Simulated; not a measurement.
## SnS: a changed input and its effect

System: SnS (Fm-3m, 2 atoms in the cell).
Method of run 1: DFT, PBE, dispersion d3bj, plane waves, PAW, no spin polarisation.

The structure derives from an entry of the Crystallography Open Database. Text and figures count atoms from 1; the logs count them from 0 in places.

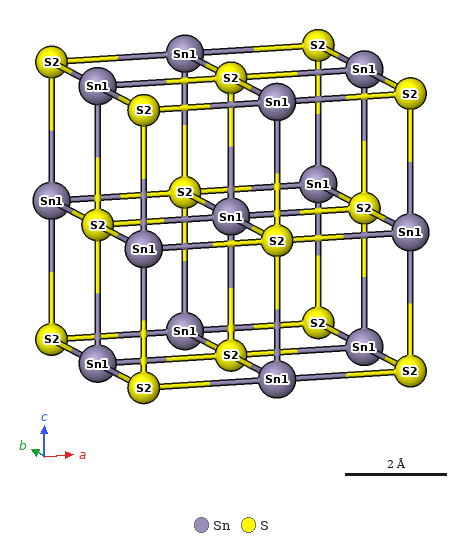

The input geometry (ball-and-stick view of the cell 4 times as large as that of the calculation, set on its symmetry axes, seen slightly off an axis; atoms are numbered from 1 in the order of the input).

### Input file, run 1
```yaml
crystal:
  lattice:
    - [0.0, 2.8023438707, 2.8023438707]
    - [2.8023438707, 0.0, 2.8023438707]
    - [2.8023438707, 2.8023438707, 0.0]
  atoms:
    - { symbol: Sn, position: [0.5, 0.5, 0.5] }
    - { symbol: S, position: [0.0, 0.0, 0.0] }
basis:
  ecutwfc: 420
kpoints:
  mp_grid: { grid: [8, 8, 8] }
hamiltonian:
  xc: pbe
  dispersion: d3bj
scf:
  occupations: { method: fixed }
  mixing: { preconditioner: none }
output:
  forces: true
  eigenvalues: true
  stress: true
```

Launched with:
```bash
dft run input.yaml --threads 1 --pin off --max-ram 3072MiB --backend cpu --events-out ev --progress --plain --runs-dir out
```

Hardware: 1 thread of Intel Xeon (Sapphire Rapids), 32 GiB of memory available, shared host.

### Output, shortened to warnings, some set-up lines, iterations and results (run 1)
```
Basis set: ecut = 420 eV, 869 PW (Γ), exchange–correlation on 54×54×54 points (8 copies of the dense FFT grid, shifted against one another)
Symmetry: 48 space group operations
k-points: 29 of 512
Initial density: superposition of atomic densities (neutral atoms: chi_scale 0, normalization atom), corrected by the library's trained network
[...]
SCF iter   1: F=—  HF=-6927.704160 eV  |F-HF|=—  |Δ(HF+E_count)|=         —  Δρ=1.00e-3  dr2=4.73e-4  ethr=1.77e-3  ⟨swp⟩=4.7  Hψ=2027  notcnv=0  defer=44
SCF iter   2: F=—  HF=-6927.703231 eV  |F-HF|=—  |Δ(HF+E_count)|=   9.29e-4  Δρ=6.23e-4  dr2=1.68e-4  ethr=2.36e-6  ⟨swp⟩=2.3  Hψ=1012  notcnv=0  defer=50
SCF iter   3: F=—  HF=-6927.703178 eV  |F-HF|=—  |Δ(HF+E_count)|=   5.22e-5  Δρ=3.17e-4  dr2=2.84e-5  ethr=8.38e-7  ⟨swp⟩=2.0  Hψ=749  notcnv=0  defer=50
SCF iter   4: F=—  HF=-6927.703199 eV  |F-HF|=—  |Δ(HF+E_count)|=   2.05e-5  Δρ=2.81e-4  dr2=2.79e-5  ethr=1.42e-7  ⟨swp⟩=2.0  Hψ=762  notcnv=0  defer=50
SCF iter   5: F=—  HF=-6927.703184 eV  |F-HF|=—  |Δ(HF+E_count)|=   1.46e-5  Δρ=1.42e-4  dr2=7.46e-6  ethr=1.40e-7  ⟨swp⟩=2.0  Hψ=550  notcnv=0  defer=49
SCF iter   6: F=—  HF=-6927.703179 eV  |F-HF|=—  |Δ(HF+E_count)|=   5.18e-6  Δρ=2.40e-5  dr2=1.72e-7  ethr=3.73e-8  ⟨swp⟩=2.0  Hψ=686  notcnv=0  defer=31
SCF iter   7: F=-6927.703179 eV  HF=-6927.703179 eV  |F-HF|=3.20e-8  |Δ(HF+E_count)|=   1.11e-7  Δρ=8.39e-6  dr2=2.26e-8  ethr=5.00e-10  ⟨swp⟩=6.9  Hψ=2165  notcnv=0
SCF 1 converged in 7 iterations: F = -6927.703179 eV  dr2 = 2.26e-8
SCF converged after 7 iterations
Free energy (F): -6927.703179 eV
Harris-Foulkes:  -6927.703179 eV  (|F-HF|=3.20e-8)
Internal energy: -6927.703179 eV  (E = F + TS)
E sigma→0 (E₀):  -6927.703179 eV
Fermi energy:    10.111233 eV
--- Per-component energies (eV) ---
  E_band       = -74.303608
  E_kinetic    = 294.286947
  E_local      = -977.214388  (includes V_loc(G=0)·N_el)
  E_nonlocal   = -3.992197
  E_hartree    = 576.346270
  E_xc         = -481.843113
  E_vxc        = -185.918156  (∫ρ·V_xc dr)
  E_paw        = -4732.939548  (= ΣΔE_a)
  E_vpaw       = -354.151308  (= ΣTr[D̂ρ^β])
  E_aug_tail   = 0.000001  (compensation charges beyond the density's cutoff)
  E_ewald      = -1601.601002
  E_disp       = -0.746149  (pairwise vdW)
  E_smearing   = -0.000000  (= −TS)
  E_closure    = 0.000000  (closes the sum)
  Σ components = -6927.703179   (vs F -6927.703179, Δ=0.00e0)
--- Forces (eV/Å), atoms counted from 1 ---
  atom   1  Sn     0.00000000     0.00000000     0.00000000
  atom   2  S     -0.00000000    -0.00000000    -0.00000000
  max |Σ_I F_I| component: 3.48e-29 eV/Å
--- Stress (GPa, compression-positive) ---
        6.001214       0.000000      -0.000000
       -0.000000       6.001214       0.000000
       -0.000000      -0.000000       6.001214
  P = ⅓ Tr σ = 6.0012 GPa (60.012 kbar)
```

For run 2 the input was changed thus:
```diff
-    - [0.0, 2.8023438707, 2.8023438707]
-    - [2.8023438707, 0.0, 2.8023438707]
-    - [2.8023438707, 2.8023438707, 0.0]
+    - [0.0, 2.883799568, 2.883799568]
+    - [2.883799568, 0.0, 2.883799568]
+    - [2.883799568, 2.883799568, 0.0]
+  symmetry: { detect: false }
-  occupations: { method: fixed }
-  mixing: { preconditioner: none }
+  occupations: { method: fermi_dirac, width: 0.001 }
```

What does this change do to the results?

With the same functional and potentials, run 2 lies 34.5 meV per atom lower (other lines of the input change too). The gap on the mesh goes from 0.76 to 0.66 eV. The pressure goes from 6.00 to 0.01 GPa. The volume per atom goes from 22.01 to 23.98 Å³. The SCF takes 6 iterations against 7. The irreducible k-points go from 29 to 260. The plane waves at Γ go from 869 to 941.

### Output, shortened to warnings, some set-up lines, iterations and results (run 2)
```
Basis set: ecut = 420 eV, 941 PW (Γ), exchange–correlation on 60×60×60 points (8 copies of the dense FFT grid, shifted against one another)
Symmetry: 1 space group operations
k-points: 260 of 512 (time reversal used)
Initial density: superposition of atomic densities (neutral atoms: chi_scale 0, normalization atom), corrected by the library's trained network
[...]
SCF iter   1: F=—  HF=-6927.773297 eV  |F-HF|=—  |Δ(HF+E_count)|=         —  Δρ=5.34e-4  dr2=8.84e-5  ethr=1.77e-3  ⟨swp⟩=6.2  Hψ=22297  notcnv=0
SCF iter   2: F=—  HF=-6927.772126 eV  |F-HF|=—  |Δ(HF+E_count)|=   1.17e-3  Δρ=3.86e-4  dr2=5.34e-5  ethr=4.42e-7  ⟨swp⟩=3.0  Hψ=11341  notcnv=0
SCF iter   3: F=—  HF=-6927.772135 eV  |F-HF|=—  |Δ(HF+E_count)|=   9.47e-6  Δρ=1.64e-4  dr2=8.38e-6  ethr=2.67e-7  ⟨swp⟩=2.1  Hψ=7312  notcnv=0
SCF iter   4: F=—  HF=-6927.772153 eV  |F-HF|=—  |Δ(HF+E_count)|=   1.71e-5  Δρ=5.44e-5  dr2=1.42e-6  ethr=4.19e-8  ⟨swp⟩=2.9  Hψ=7543  notcnv=0
SCF iter   5: F=—  HF=-6927.772152 eV  |F-HF|=—  |Δ(HF+E_count)|=   8.19e-7  Δρ=1.42e-5  dr2=1.05e-7  ethr=7.08e-9  ⟨swp⟩=2.0  Hψ=7168  notcnv=0
SCF iter   6: F=-6927.772152 eV  HF=-6927.772152 eV  |F-HF|=1.75e-8  |Δ(HF+E_count)|=   6.01e-8  Δρ=4.95e-6  dr2=1.39e-8  ethr=5.00e-10  ⟨swp⟩=4.0  Hψ=11217  notcnv=0
SCF 1 converged in 6 iterations: F = -6927.772152 eV  dr2 = 1.39e-8
SCF converged after 6 iterations
Free energy (F): -6927.772152 eV
Harris-Foulkes:  -6927.772152 eV  (|F-HF|=1.75e-8)
Internal energy: -6927.772152 eV  (E = F + TS)
E sigma→0 (E₀):  -6927.772152 eV
Fermi energy:    9.235961 eV
--- Per-component energies (eV) ---
  E_band       = -96.616280
  E_kinetic    = 291.608218
  E_local      = -1043.538237  (includes V_loc(G=0)·N_el)
  E_nonlocal   = -4.302860
  E_hartree    = 598.793415
  E_xc         = -480.769735
  E_vxc        = -184.422323  (∫ρ·V_xc dr)
  E_paw        = -4732.517065  (= ΣΔE_a)
  E_vpaw       = -353.542174  (= ΣTr[D̂ρ^β])
  E_aug_tail   = 0.000001  (compensation charges beyond the density's cutoff)
  E_ewald      = -1556.362239
  E_disp       = -0.683650  (pairwise vdW)
  E_smearing   = -0.000000  (= −TS)
  E_closure    = -0.000000  (closes the sum)
  Σ components = -6927.772152   (vs F -6927.772152, Δ=0.00e0)
--- Forces (eV/Å), atoms counted from 1 ---
  atom   1  Sn    -0.00000014     0.00000015    -0.00000020
  atom   2  S     -0.00000002     0.00000002     0.00000001
  max |Σ_I F_I| component: 1.95e-7 eV/Å
--- Stress (GPa, compression-positive) ---
        0.007396      -0.000001      -0.000001
       -0.000001       0.007398       0.000001
       -0.000001       0.000001       0.007399
  P = ⅓ Tr σ = 0.0074 GPa (0.074 kbar)
```

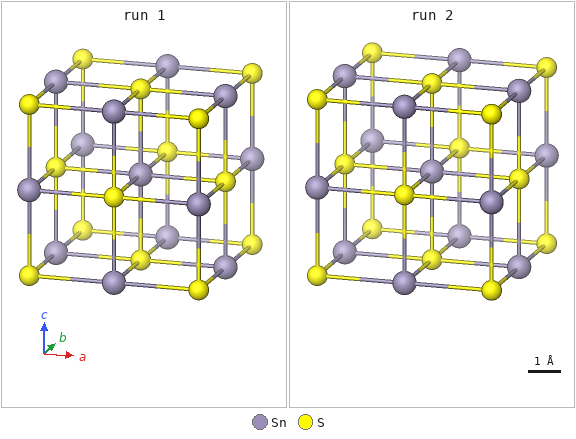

The two input geometries at one scale (ball-and-stick view of the cell 4 times as large as that of the calculation, set on its symmetry axes, seen slightly off an axis). The atoms keep their places relative to the cell (all moves are under 0.005 Å). The drawn cell changes as follows: a = b = c 5.605 → 5.768 Å (+2.9 %); the volume changes by +9.0 %. Among the contacts that change: S–Sn 2.802 → 2.884 Å.

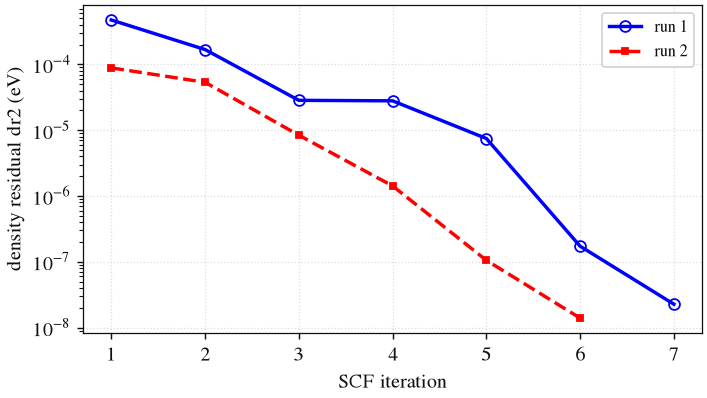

Convergence of the two runs: density residual dr2 against the SCF iteration. Run 1 takes 7 iterations in all, and run 2 takes 6.

### The two runs side by side

```csv
quantity,run 1,run 2
outcome,converged,converged
free energy per atom (eV),−3463.8516,−3463.8861
gap on the mesh (eV),0.76,0.66
pressure (GPa),6.00,0.01
volume per atom (Å³),22.01,23.98
largest force (eV/Å),0.000,0.000
SCF iterations,7,6
irreducible k-points,29,260
plane waves at Γ,869,941
wall time (shared host),1 s,11 s
```

For run 1: The cell is under a pressure of 6.0 GPa at this level, so it is not at its volume of zero pressure.
